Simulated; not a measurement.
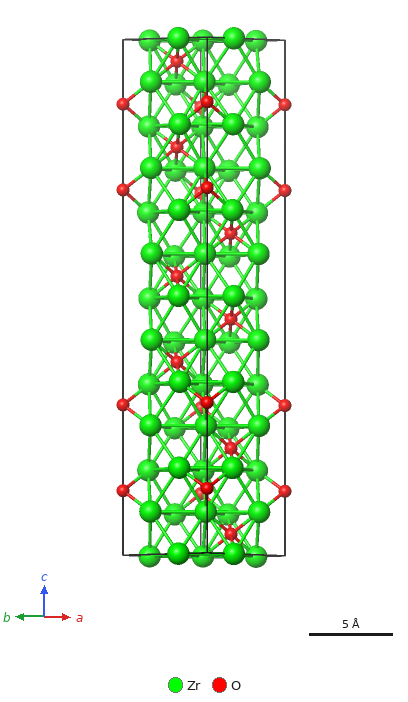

Fig. 1: The structure (ball-and-stick view of the cell 3 times as large as that of the calculation, set on its symmetry axes, seen at an oblique angle). An atom can appear more than once, as a periodic image. Near neighbours in the periodic cell (some may lie outside the picture): Zr has 2 O at 2.27 Å and 12 Zr at 3.17 to 3.35 Å; O has 6 Zr at 2.27 Å.

**Band-structure calculation of Zr3O (part 1 of 2)**

System: Zr3O (R32, 16 atoms in the cell).
Method: DFT r2SCAN, scalar-relativistic, plane waves, PAW, no spin polarisation.

The structure derives from a Materials Project entry.

Input:
```yaml
crystal:
  lattice:
    - [2.8272549803, 1.6323164239, 10.3865538372]
    - [-2.8272549803, 1.6323164239, 10.3865538372]
    - [0.0, -3.2646328479, 10.3865538372]
  atoms:
    - { symbol: Zr, position: [0.5, 0.8401741474, 0.1598258526] }
    - { symbol: Zr, position: [0.1598258526, 0.5, 0.8401741474] }
    - { symbol: Zr, position: [0.415367577, 0.075622856, 0.7582160174] }
    - { symbol: Zr, position: [0.0, 0.3425096525, 0.6574903475] }
    - { symbol: Zr, position: [0.3425096525, 0.6574903475, 0.0] }
    - { symbol: Zr, position: [0.2417839826, 0.924377144, 0.584632423] }
    - { symbol: Zr, position: [0.6574903475, 0.0, 0.3425096525] }
    - { symbol: Zr, position: [0.924377144, 0.584632423, 0.2417839826] }
    - { symbol: Zr, position: [0.7582160174, 0.415367577, 0.075622856] }
    - { symbol: Zr, position: [0.8401741474, 0.1598258526, 0.5] }
    - { symbol: Zr, position: [0.584632423, 0.2417839826, 0.924377144] }
    - { symbol: Zr, position: [0.075622856, 0.7582160174, 0.415367577] }
    - { symbol: O, position: [0.2915418227, 0.2915418227, 0.2915418227] }
    - { symbol: O, position: [0.1251716665, 0.1251716665, 0.1251716665] }
    - { symbol: O, position: [0.7084581773, 0.7084581773, 0.7084581773] }
    - { symbol: O, position: [0.8748283335, 0.8748283335, 0.8748283335] }
basis:
  ecutwfc: 500
kpoints:
  mp_grid: { grid: [6, 6, 6] }
  band_path:
    path:
      - [[0.0, 0.0, 0.0], [0.5, 0.5, 0.5], [0.81686785, 0.18313215, 0.5]]
      - [[0.5, -0.18313215, 0.18313215], [0.5, 0.0, 0.0], [0.0, 0.0, 0.0], [0.34156608, -0.34156608, 0.0]]
      - [[0.65843392, 0.0, 0.34156608], [0.5, 0.0, 0.5], [0.0, 0.0, 0.0]]
    npoints: 10
hamiltonian:
  xc: r2scan
scf:
  occupations: { method: gaussian, width: 0.1 }
  n_extra_bands: 40
output:
  forces: true
  stress: true
  eigenvalues: true
  populations: true
  dos: { projected: true, de: 0.02, nscf_kmesh: { grid: [9, 9, 9] } }
  bader: false
  write_density: true
  write_potential: true
  elf: true
  volumetric_format: npy
```

Run as:
```bash
dft run input.yaml --threads 4 --pin off --max-ram 10240MiB --backend cpu --events-out ev --progress --plain --runs-dir out
```

Output:
```
basis.fft_grid_basis auto: the FFT boxes are laid along the combinations [[1, -1, 0], [0, 1, 0], [0, -1, 1]] of the cell's own vectors, 5.655, 10.888 and 5.655 Å long. The dense box has 45×80×45 points. Along the cell's own vectors, as sized, it would have 80×80×80, 3.16 times as many. Of the 6 symmetry operations that the crystal satisfies within crystal.symmetry.tolerance (time reversal apart; of a slab, those that keep its plane) the dense box along the cell's own vectors carries 6, and the one as laid loses 4 of those. basis.fft_grid_basis: typed keeps the cell's own vectors: state it where this run's energies or levels are differenced outside the engine with another run's, or held beside a run that keeps those vectors. Those combinations have planes normal to reciprocal vector 3, as the cell's own vectors have. Each planar average written beside output.write_density, output.write_potential has a row for each plane of the box: 45. The volumetric files lie along those combinations, not along the cell's own vectors: a cube or XSF file states them, and fields.json those of NumPy files.
scf.n_extra_bands = 40 over 84 filled bands (N_el = 168.0): the run solves 124 bands
Engine: dft, x86_64-unknown-linux-gnu
Pseudopotentials: kind: paw
Pseudopotential: Zr, paw, valence charge 12, recommended cutoff 500 eV (meta_gga), Zr.paw
Pseudopotential: O, paw, valence charge 6, recommended cutoff 500 eV (meta_gga), O.paw
Functional definition: r2SCAN
  parameter k0 = 0.174
  parameter k1 = 0.065
  parameter a1 = 4.9479
  exchange = r2scan_x(k0 = k0, k1 = k1, a1 = a1)
  correlation = r2scan_c
Crystal: 16 atoms, lattice volume = 287.602 Å³
Basis set: ecut = 500 eV, 7327 PW (Γ), FFT grids on a1−a2, a2, −a2+a3, exchange–correlation on 180×320×180 points (64 copies of the dense FFT grid, shifted against one another)
Bands: 124, of which v1, the nominal top of the filled ones, is band 84 counted from 1 (83 counted from 0)
Symmetry: 6 space group operations
Space group: R32 (ITA 155), of the structure as read, at distance tolerance 6.6e-5 Å
k-points: 32 of 216 (time reversal used)
Non-local potential: Zr, projectors of the file, l = 0: 3, l = 1: 2, l = 2: 2, l = 3: 2
Non-local potential: O, projectors of the file, l = 0: 2, l = 1: 2, l = 2: 1
PAW form: soft (Blöchl's): semilocal exchange-correlation on the pseudo side does not see the compensation charge
PAW frozen core: Zr, regenerated for the run's functional (the file was generated under x = pbe(κ = 0.804, μ = 0.2195149727645171), c = pbe(β = 0.06672455060314922))
PAW frozen core: O, regenerated for the run's functional (the file was generated under x = pbe(κ = 0.804, μ = 0.2195149727645171), c = pbe(β = 0.06672455060314922))
PAW one-centre angular grid: Zr, 590 points (default); XC on 160 Gauss nodes
PAW one-centre angular grid: O, 302 points (default); XC on 160 Gauss nodes
Initial density: superposition of atomic densities (neutral atoms: chi_scale 0, normalization atom), corrected by the library's trained network
Initial wavefunctions: pseudopotential atomic-orbital guess
Functional: x = r2scan, c = r2scan; τ floored in thin density (d = 2e-4 eV/Å³)
SCF iter   1: F=—  HF=-52628.200650 eV  |F-HF|=—  |Δ(HF+E_count)|=         —  Δρ=1.43e-2  dr2=6.95e-1  dr2_τ=4.46e-1  ethr=1.77e-3  ⟨swp⟩=5.0  Hψ=14885  notcnv=0  defer=144
preconditioner: auto → Kerker (q_TF=auto, 2.494 Å⁻¹)  [metal: Δε(μ)=0.023 eV  Ē_g=6.807 eV  σ=0.100 eV  W_gap=0.13  n_scr=68 (ndim 8)  ℏωp=17.5 eV  f_vac=0.000  D(μ)=6.29/eV (n_scr^D=36)]
SCF iter   2: F=—  HF=-52628.689228 eV  |F-HF|=—  |Δ(HF+E_count)|=   4.89e-1  Δρ=6.94e-3  dr2=1.47e-1  dr2_τ=1.01e-2  ethr=4.14e-4  ⟨swp⟩=2.0  Hψ=6020  notcnv=0  defer=988
SCF iter   3: F=—  HF=-52628.679570 eV  |F-HF|=—  |Δ(HF+E_count)|=   9.66e-3  Δρ=2.45e-3  dr2=1.50e-2  dr2_τ=1.26e-3  ethr=8.73e-5  ⟨swp⟩=2.0  Hψ=4003  notcnv=0  defer=988
SCF iter   4: F=—  HF=-52628.681853 eV  |F-HF|=—  |Δ(HF+E_count)|=   2.28e-3  Δρ=7.46e-4  dr2=2.09e-3  dr2_τ=1.46e-4  ethr=8.90e-6  ⟨swp⟩=2.8  Hψ=5592  notcnv=0  defer=988
SCF iter   5: F=—  HF=-52628.682078 eV  |F-HF|=—  |Δ(HF+E_count)|=   2.25e-4  Δρ=4.22e-4  dr2=5.14e-4  dr2_τ=4.55e-5  ethr=1.24e-6  ⟨swp⟩=2.0  Hψ=4137  notcnv=0  defer=988
SCF iter   6: F=—  HF=-52628.682002 eV  |F-HF|=—  |Δ(HF+E_count)|=   7.67e-5  Δρ=1.16e-4  dr2=4.08e-5  dr2_τ=2.20e-6  ethr=3.06e-7  ⟨swp⟩=2.0  Hψ=3955  notcnv=0  defer=988
SCF iter   7: F=—  HF=-52628.682161 eV  |F-HF|=—  |Δ(HF+E_count)|=   1.59e-4  Δρ=4.77e-5  dr2=5.20e-6  dr2_τ=8.02e-7  ethr=2.43e-8  ⟨swp⟩=2.0  Hψ=4656  notcnv=0  defer=988
SCF iter   8: F=—  HF=-52628.682161 eV  |F-HF|=—  |Δ(HF+E_count)|=   8.56e-8  Δρ=1.07e-5  dr2=4.68e-7  dr2_τ=2.96e-8  ethr=3.10e-9  ⟨swp⟩=2.0  Hψ=4336  notcnv=0  defer=988
SCF iter   9: F=-52628.682161 eV  HF=-52628.682161 eV  |F-HF|=1.58e-8  |Δ(HF+E_count)|=   1.14e-7  Δρ=3.75e-6  dr2=5.26e-8  dr2_τ=4.25e-9  ethr=5.95e-11  ⟨swp⟩=13.0  Hψ=25622  notcnv=0
SCF 1 converged in 9 iterations: F = -52628.682161 eV  dr2 = 5.26e-8
  greatest PAW one-centre occupation: 0.989 electrons in one spin orbital (limit 2), on the Zr atom at site 6 (counted from 0), in its partial waves of l = 0
NSCF: frozen V_eff on 73 k-points
NSCF: frozen V_eff on 85 k-points
SCF converged after 9 iterations
Free energy (F): -52628.682161 eV
Harris-Foulkes:  -52628.682161 eV  (|F-HF|=1.58e-8)
Internal energy: -52628.651234 eV  (E = F + TS)
E sigma→0 (E₀):  -52628.666698 eV
Entropy (-TS):   -0.030927 eV (-1.933 meV/atom)
Fermi energy:    14.808840 eV
--- Per-component energies (eV) ---
  E_band       = -1146.402091
  E_kinetic    = 4702.995743
  E_local      = -8741.257068  (includes V_loc(G=0)·N_el)
  E_nonlocal   = 1139.173825
  E_hartree    = 2826.327382
  E_xc         = -2165.706179
  E_vxc        = -2958.366024  (∫ρ·V_xc dr)
  E_paw        = -36289.877394  (= ΣΔE_a)
  E_vpaw       = -1116.439827  (= ΣTr[D̂ρ^β])
  E_aug_tail   = 0.004150  (compensation charges beyond the density's cutoff)
  E_vtau       = 174.830869  (kinetic-family band-sum trace: ∫τ·v_τ [+ j·A + Jᵃ·Aᵃ] dr)
  E_ewald      = -14098.207031
  E_core_change = -2.104663  (= ΣΔE_core)
  E_smearing   = -0.030927  (= −TS)
  E_closure    = 0.000000  (closes the sum)
  Σ components = -52628.682161   (vs F -52628.682161, Δ=0.00e0)
--- Forces (eV/Å), atoms counted from 1 ---
  atom   1  Zr     0.00053939    -0.00093425    -0.00000000
  atom   2  Zr     0.00053939     0.00093425     0.00000000
  atom   3  Zr    -0.00039265     0.00109446     0.00046282
  atom   4  Zr     0.00043564    -0.00075456    -0.00000000
  atom   5  Zr    -0.00087129     0.00000000     0.00000000
  atom   6  Zr     0.00114415     0.00020719    -0.00046282
  atom   7  Zr     0.00043564     0.00075456     0.00000000
  atom   8  Zr    -0.00039265    -0.00109446    -0.00046282
  atom   9  Zr    -0.00075151    -0.00088727     0.00046282
  atom  10  Zr    -0.00107878     0.00000000     0.00000000
  atom  11  Zr    -0.00075151     0.00088727    -0.00046282
  atom  12  Zr     0.00114415    -0.00020719     0.00046282
  atom  13  O      0.00000000    -0.00000000     0.00101724
  atom  14  O      0.00000000     0.00000000    -0.00117495
  atom  15  O      0.00000000     0.00000000    -0.00101724
  atom  16  O      0.00000000    -0.00000000     0.00117495
  max |Σ_I F_I| component: 1.76e-17 eV/Å
--- Stress (GPa, compression-positive) ---
       -0.012728       0.000000       0.000000
        0.000000      -0.012728       0.000000
       -0.000000       0.000000      -0.012749
  P = ⅓ Tr σ = -0.0127 GPa (-0.127 kbar)
--- Band table (eV; the first three rows and the last of 32) ---
  k-point 0: bands = ["-35.8996", "-35.8246", "-35.8190", "-35.7425", "-35.7321", "-35.7321", "-35.7272", "-35.7272", "-35.7214", "-35.7214", "-35.7164", "-35.7164", "-14.2696", "-13.8225", "-13.8191", "-13.5608", "-13.5608", "-13.5421", "-13.5421", "-13.4970", "-13.3962", "-13.3605", "-13.3605", "-13.3328", "-13.3328", "-13.3157", "-13.2541", "-13.1936", "-13.1692", "-13.1529", "-13.1158", "-13.1158", "-13.0927", "-13.0766", "-13.0766", "-12.9385", "-12.9385", "-12.9227", "-12.9227", "-12.8503", "-12.8503", "-12.7937", "-12.7937", "-12.7826", "-12.7826", "-12.7375", "-12.7359", "-12.7359", "-7.1590", "-6.6348", "-6.6328", "-6.1790", "7.2125", "7.2236", "7.2236", "7.2658", "7.2658", "7.6028", "7.6033", "8.1847", "8.1847", "8.2036", "8.2761", "8.2761", "9.8137", "11.8168", "11.8307", "12.9804", "13.2005", "13.2341", "13.2341", "13.3757", "13.4064", "13.4195", "13.4195", "13.6020", "13.8736", "13.8736", "14.0409", "14.0409", "14.7435", "14.7609", "14.8835", "14.9438", "14.9438", "14.9930", "14.9930", "15.2397", "15.2397", "15.4323", "15.4323", "15.6276", "16.2134", "16.2134", "16.7196", "16.7196", "16.8409", "16.8409", "17.1273", "17.3905", "17.4350", "17.4350", "17.5110", "17.8121", "18.2143", "18.2143", "18.2191", "18.5130", "18.5845", "18.6504", "18.6504", "18.6774", "18.6774", "19.1594", "19.1594", "19.2772", "19.2772", "19.3668", "19.3668", "19.4425", "19.6568", "19.7215", "19.7215", "19.7627"]
```

Run time: the r2SCAN single point behind this (16 atoms in its input) needed 8 min on 4 threads of Intel Xeon at 2.5 GHz (Skylake/Cascade Lake), with a peak memory of 3.7 GiB. The host was shared with other jobs. The program was a development build.
